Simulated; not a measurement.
## From Fe to Co

System: Fe (I4/mmm, 1 atom in the cell).
Method of run 1: DFT r2SCAN, scalar-relativistic, plane waves, PAW, spin-polarised.
System of run 2: Co (I4/mmm, 1 atom in the cell).

On run 1: The structure was made by swapping elements on the sites of another compound; it need not be a known phase. On run 2: The structure was made by swapping elements on the sites of another compound; it need not be a known phase. It belongs to a series of runs on one base structure; here: Mg -> Co on all its sites. Text and figures count atoms from 1; the logs count them from 0 in places.

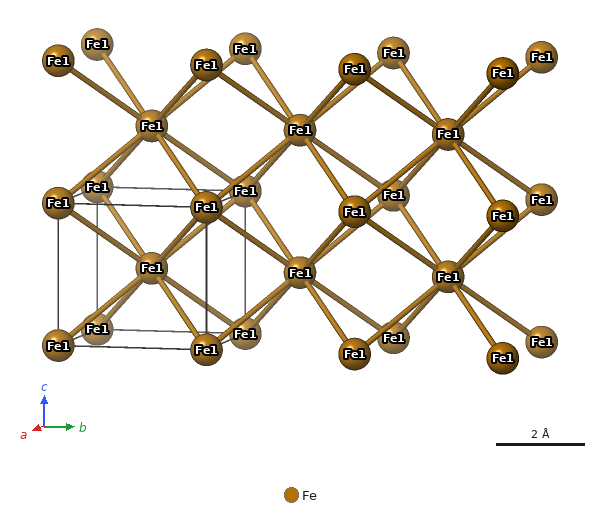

The input geometry (ball-and-stick view of the cell 2 times as large as that of the calculation, set on its symmetry axes, repeated 1 × 3 × 2, seen slightly off an axis; atoms are numbered from 1 in the order of the input). Near neighbours in the crystal (not all of them lie inside the picture): Fe has 8 Fe at 2.95 Å.

## The input, run 1
```yaml
crystal:
  lattice:
    - [-1.7410923291, 1.7410923291, 1.6285446633]
    - [1.7410923291, -1.7410923291, 1.6285446633]
    - [1.7410923291, 1.7410923291, -1.6285446633]
  atoms:
    - { symbol: Fe, position: [0.0, 0.0, 0.0], spin: 4.0 }
basis:
  ecutwfc: 500
kpoints:
  mp_grid: { grid: [8, 8, 8] }
hamiltonian:
  xc: r2scan
scf:
  occupations: { method: gaussian, width: 0.1 }
  lower_state_search: "off"
output:
  forces: true
  stress: true
  eigenvalues: true
  populations: true
magnetization:
  spin_polarized: true
```

Hardware: 1 thread of an Arm (aarch64) CPU, shared host.

## Output, shortened to warnings, some set-up lines, iterations and results (run 1)
```
Basis set: ecut = 500 eV, 513 PW (Γ), exchange–correlation on 96×96×96 points (64 copies of the dense FFT grid, shifted against one another)
Symmetry: 16 space group operations
k-points: 59 of 512
Initial density: superposition of atomic densities (chi_scale 0.1, normalization cell)
[...]
SCF iter   1: F=-4484.690117 eV  HF=-4484.499166 eV  |F-HF|=1.91e-1  |Δ(HF+E_count)|=         —  Δρ=1.81e-2 (↑1.81e-2 ↓1.75e-2)  dr2=2.47e-2  dr2_τ=4.41e-3  dr2_m=4.74e-2  …
SCF iter   2: F=-4484.758948 eV  HF=-4484.717498 eV  |F-HF|=4.15e-2  |Δ(HF+E_count)|=   2.18e-1  Δρ=8.79e-3 (↑7.38e-3 ↓8.79e-3)  dr2=1.64e-2  dr2_τ=7.48e-4  dr2_m=3.30e-3  …
SCF iter   3: F=-4484.766130 eV  HF=-4484.749277 eV  |F-HF|=1.69e-2  |Δ(HF+E_count)|=   3.18e-2  Δρ=6.22e-3 (↑4.83e-3 ↓6.22e-3)  dr2=1.04e-2  dr2_τ=3.99e-4  dr2_m=2.13e-4  …
SCF iter   4: F=-4484.770607 eV  HF=-4484.764577 eV  |F-HF|=6.03e-3  |Δ(HF+E_count)|=   1.53e-2  Δρ=3.96e-3 (↑3.30e-3 ↓3.96e-3)  dr2=2.61e-3  dr2_τ=1.05e-4  dr2_m=3.72e-4  …
SCF iter   5: F=-4484.772410 eV  HF=-4484.769671 eV  |F-HF|=2.74e-3  |Δ(HF+E_count)|=   5.09e-3  Δρ=2.55e-3 (↑1.92e-3 ↓2.55e-3)  dr2=8.87e-4  dr2_τ=4.20e-5  dr2_m=4.52e-5  …
[... 5 lines ...]
SCF iter  11: F=-4484.776604 eV  HF=-4484.776600 eV  |F-HF|=3.34e-6  |Δ(HF+E_count)|=   2.92e-5  Δρ=1.18e-4 (↑8.04e-5 ↓1.18e-4)  dr2=4.12e-6  dr2_τ=3.82e-8  dr2_m=2.69e-7  …
SCF iter  12: F=-4484.776605 eV  HF=-4484.776604 eV  |F-HF|=1.32e-6  |Δ(HF+E_count)|=   3.57e-6  Δρ=1.06e-4 (↑5.25e-5 ↓1.06e-4)  dr2=2.28e-6  dr2_τ=1.74e-8  dr2_m=3.07e-7  …
SCF iter  13: F=-4484.776606 eV  HF=-4484.776606 eV  |F-HF|=4.59e-7  |Δ(HF+E_count)|=   1.70e-6  Δρ=5.61e-5 (↑1.99e-5 ↓5.61e-5)  dr2=2.08e-7  dr2_τ=3.98e-9  dr2_m=1.46e-7  …
SCF iter  14: F=-4484.776607 eV  HF=-4484.776607 eV  |F-HF|=9.08e-9  |Δ(HF+E_count)|=   1.32e-6  Δρ=6.01e-6 (↑6.01e-6 ↓5.84e-6)  dr2=9.21e-9  dr2_τ=3.20e-10  dr2_m=7.12e-10  …
SCF 1 converged in 14 iterations: F = -4484.776607 eV  dr2 = 9.21e-9
this state was not tested for a lower state beside it, because the mixer in use, unlike msr1, does not test its closes by its own steps (another_mixer; see scf.mixing.algorithm and scf.lower_state_search)
SCF converged after 14 iterations
Magnetization: 3.2171 μB (9.6085 up, 6.3915 down)
Absolute magnetization: 3.6087 μB (∫|ρ↑−ρ↓|, with the PAW one-centre terms)
Spin contamination: 0.1830 ħ² per cell (⟨S²⟩ above its minimum at these occupations)
Per-site moments (μB) at R_I (Å): [(3.3994711903999124, 1.2177460223131755)]
Free energy (F): -4484.776607 eV
Harris-Foulkes:  -4484.776607 eV  (|F-HF|=9.08e-9)
Internal energy: -4484.770252 eV  (E = F + TS)
E sigma→0 (E₀):  -4484.773430 eV
Entropy (-TS):   -0.006355 eV (-6.355 meV/atom)
Fermi energy:    9.522682 eV
--- Per-component energies (eV) ---
  E_band       = -384.575856
  E_kinetic    = 336.540828
  E_local      = -2706.536925  (includes V_loc(G=0)·N_el)
  E_nonlocal   = 229.597152
  E_hartree    = 1115.390950
  E_xc         = -108.059697
  E_vxc        = -160.492819  (∫ρ·V_xc dr)
  E_paw        = -1381.962548  (= ΣΔE_a)
  E_vpaw       = -326.146114  (= ΣTr[D̂ρ^β])
  E_aug_tail   = 0.000274  (compensation charges beyond the density's cutoff)
  E_vtau       = 11.684039  (kinetic-family band-sum trace: ∫τ·v_τ [+ j·A + Jᵃ·Aᵃ] dr)
  E_ewald      = -1969.450811
  E_core_change = -0.289475  (= ΣΔE_core)
  E_smearing   = -0.006355  (= −TS)
  E_closure    = -0.000000  (closes the sum)
  Σ components = -4484.776607   (vs F -4484.776607, Δ=0.00e0)
--- Forces (eV/Å), atoms counted from 1 ---
  atom   1  Fe     0.00000000     0.00000000     0.00000000
  max |Σ_I F_I| component: 4.93e-32 eV/Å
--- Stress (GPa, compression-positive) ---
      -25.404835      -0.000000      -0.000000
       -0.000000     -25.404835       0.000000
        0.000000      -0.000000     -30.436061
  P = ⅓ Tr σ = -27.0819 GPa (-270.819 kbar)
--- Löwdin populations: 1 site ---
  site symbol       q [e]    m [muB]
     0     Fe     15.6309     3.4106
  spilling = 0.023071 (of n_electrons = 16.000000)
```

For run 2 the input was changed thus:
```diff
-    - [-1.7410923291, 1.7410923291, 1.6285446633]
-    - [1.7410923291, -1.7410923291, 1.6285446633]
-    - [1.7410923291, 1.7410923291, -1.6285446633]
+    - [-1.687654874, 1.687654874, 1.5785615115]
+    - [1.687654874, -1.687654874, 1.5785615115]
+    - [1.687654874, 1.687654874, -1.5785615115]
-    - { symbol: Fe, position: [0.0, 0.0, 0.0], spin: 4.0 }
+    - { symbol: Co, position: [0.0, 0.0, 0.0], spin: 3.0 }
```

How does run 2 compare with run 1?

The total energies belong to different systems, so their difference says nothing on which is more stable or more accurate. The net moment of the cell goes from 3.22 to 2.16 μB. The pressure goes from −27.08 to −28.51 GPa. The volume per atom goes from 19.75 to 17.98 Å³. The SCF takes 18 iterations against 14. The plane waves at Γ go from 513 to 441.

## Output, shortened to warnings, some set-up lines, iterations and results (run 2)
```
Basis set: ecut = 500 eV, 441 PW (Γ), exchange–correlation on 96×96×96 points (64 copies of the dense FFT grid, shifted against one another)
Symmetry: 16 space group operations
k-points: 59 of 512
Initial density: superposition of atomic densities (chi_scale 0.1, normalization cell)
[...]
SCF iter   1: F=-5130.148677 eV  HF=-5129.995292 eV  |F-HF|=1.53e-1  |Δ(HF+E_count)|=         —  Δρ=5.47e-2 (↑2.91e-2 ↓5.47e-2)  dr2=1.10e-1  dr2_τ=1.29e-2  dr2_m=2.63e-1  …
SCF iter   2: F=-5130.312446 eV  HF=-5130.164142 eV  |F-HF|=1.48e-1  |Δ(HF+E_count)|=   1.69e-1  Δρ=2.29e-2 (↑1.86e-2 ↓2.29e-2)  dr2=1.91e-2  dr2_τ=1.84e-3  dr2_m=4.67e-2  …
SCF iter   3: F=-5130.342994 eV  HF=-5130.248567 eV  |F-HF|=9.44e-2  |Δ(HF+E_count)|=   8.44e-2  Δρ=1.45e-2 (↑8.98e-3 ↓1.45e-2)  dr2=1.78e-2  dr2_τ=9.36e-4  dr2_m=1.98e-3  …
SCF iter   4: F=-5130.368882 eV  HF=-5130.294859 eV  |F-HF|=7.40e-2  |Δ(HF+E_count)|=   4.63e-2  Δρ=1.14e-2 (↑8.12e-3 ↓1.14e-2)  dr2=1.12e-2  dr2_τ=6.07e-4  dr2_m=5.36e-4  …
SCF iter   5: F=-5130.424957 eV  HF=-5130.388583 eV  |F-HF|=3.64e-2  |Δ(HF+E_count)|=   9.37e-2  Δρ=9.53e-3 (↑6.03e-3 ↓9.53e-3)  dr2=6.23e-3  dr2_τ=2.15e-4  dr2_m=2.34e-3  …
[... 9 lines ...]
SCF iter  15: F=-5130.461644 eV  HF=-5130.461643 eV  |F-HF|=9.14e-7  |Δ(HF+E_count)|=   2.70e-6  Δρ=4.04e-5 (↑2.80e-5 ↓4.04e-5)  dr2=1.65e-7  dr2_τ=5.97e-9  dr2_m=2.03e-8  …
SCF iter  16: F=-5130.461644 eV  HF=-5130.461644 eV  |F-HF|=1.78e-7  |Δ(HF+E_count)|=   1.31e-6  Δρ=1.27e-5 (↑1.19e-5 ↓1.27e-5)  dr2=2.19e-8  dr2_τ=1.49e-9  dr2_m=2.03e-9  …
SCF iter  17: F=-5130.461644 eV  HF=-5130.461644 eV  |F-HF|=8.36e-8  |Δ(HF+E_count)|=   1.41e-7  Δρ=8.34e-6 (↑8.34e-6 ↓8.02e-6)  dr2=6.12e-9  dr2_τ=6.93e-10  dr2_m=3.37e-9  …
SCF iter  18: F=-5130.461645 eV  HF=-5130.461645 eV  |F-HF|=1.63e-8  |Δ(HF+E_count)|=   9.96e-8  Δρ=4.34e-6 (↑2.17e-6 ↓4.34e-6)  dr2=1.64e-9  dr2_τ=6.64e-11  dr2_m=1.03e-9  …
SCF 1 converged in 18 iterations: F = -5130.461645 eV  dr2 = 1.64e-9
this state was not tested for a lower state beside it, because the mixer in use, unlike msr1, does not test its closes by its own steps (another_mixer; see scf.mixing.algorithm and scf.lower_state_search)
SCF converged after 18 iterations
Magnetization: 2.1633 μB (9.5817 up, 7.4183 down)
Absolute magnetization: 2.4360 μB (∫|ρ↑−ρ↓|, with the PAW one-centre terms)
Spin contamination: 0.1003 ħ² per cell (⟨S²⟩ above its minimum at these occupations)
Per-site moments (μB) at R_I (Å): [(2.277845214423445, 1.1803710667918368)]
Free energy (F): -5130.461645 eV
Harris-Foulkes:  -5130.461645 eV  (|F-HF|=1.63e-8)
Internal energy: -5130.452135 eV  (E = F + TS)
E sigma→0 (E₀):  -5130.456890 eV
Entropy (-TS):   -0.009510 eV (-9.510 meV/atom)
Fermi energy:    10.062445 eV
--- Per-component energies (eV) ---
  E_band       = -413.838475
  E_kinetic    = 442.629020
  E_local      = -3524.723612  (includes V_loc(G=0)·N_el)
  E_nonlocal   = 462.386429
  E_hartree    = 1462.211117
  E_xc         = -152.676625
  E_vxc        = -222.773132  (∫ρ·V_xc dr)
  E_paw        = -1526.259180  (= ΣΔE_a)
  E_vpaw       = -510.190692  (= ΣTr[D̂ρ^β])
  E_aug_tail   = 0.000034  (compensation charges beyond the density's cutoff)
  E_vtau       = 14.408617  (kinetic-family band-sum trace: ∫τ·v_τ [+ j·A + Jᵃ·Aᵃ] dr)
  E_ewald      = -2293.724112
  E_core_change = -0.295206  (= ΣΔE_core)
  E_smearing   = -0.009510  (= −TS)
  E_closure    = 0.000000  (closes the sum)
  Σ components = -5130.461645   (vs F -5130.461645, Δ=0.00e0)
--- Forces (eV/Å), atoms counted from 1 ---
  atom   1  Co    -0.00000000     0.00000000    -0.00000000
  max |Σ_I F_I| component: 9.86e-32 eV/Å
--- Stress (GPa, compression-positive) ---
      -29.220206       0.000000       0.000000
        0.000000     -29.220206       0.000000
        0.000000       0.000000     -27.089965
  P = ⅓ Tr σ = -28.5101 GPa (-285.101 kbar)
--- Löwdin populations: 1 site ---
  site symbol       q [e]    m [muB]
     0     Co     16.6939     2.2840
  spilling = 0.018005 (of n_electrons = 17.000000)
```

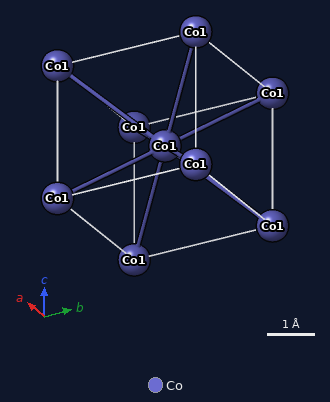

The input structure of run 2 (ball-and-stick view of the cell 2 times as large as that of the calculation, set on its symmetry axes, seen at an oblique angle; atoms are numbered from 1 in the order of the input).

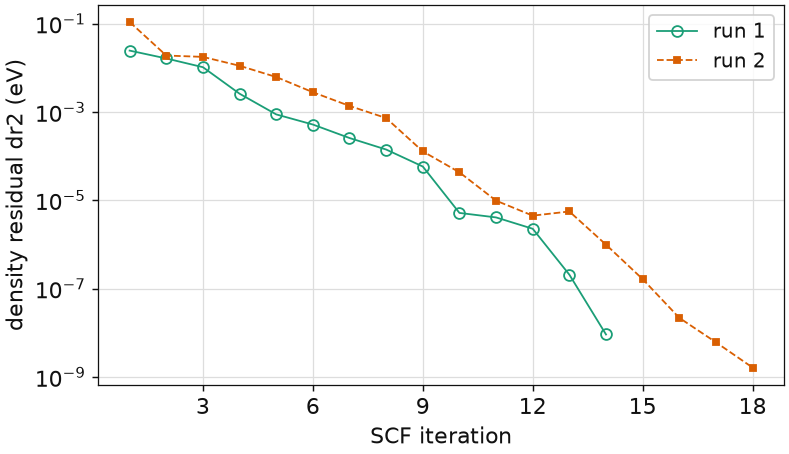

Convergence of the two runs: density residual dr2 against the SCF iteration. Run 1 takes 14 iterations in all, and run 2 takes 18.

## The two runs side by side

```csv
quantity,run 1,run 2
outcome,converged,converged
free energy per atom (eV),−4484.7766,−5130.4616
"energy per atom, smearing taken to zero (eV)",−4484.7734,−5130.4569
gap on the mesh (eV),0.00,0.00
net moment of the cell (μB),3.22,2.16
absolute moment of the cell (μB),3.61,2.44
pressure (GPa),−27.08,−28.51
volume per atom (Å³),19.75,17.98
largest force (eV/Å),0.000,0.000
SCF iterations,14,18
irreducible k-points,59,59
plane waves at Γ,513,441
wall time (shared host),9.3 s,11 s
```

For both runs: The electronic state found may not be the lowest one. Warnings: no lower state was ruled out. For run 1: The cell is under a tension of 27 GPa at this level, so it is not at its volume of zero pressure. For run 2: The cell is under a tension of 29 GPa at this level, so it is not at its volume of zero pressure.
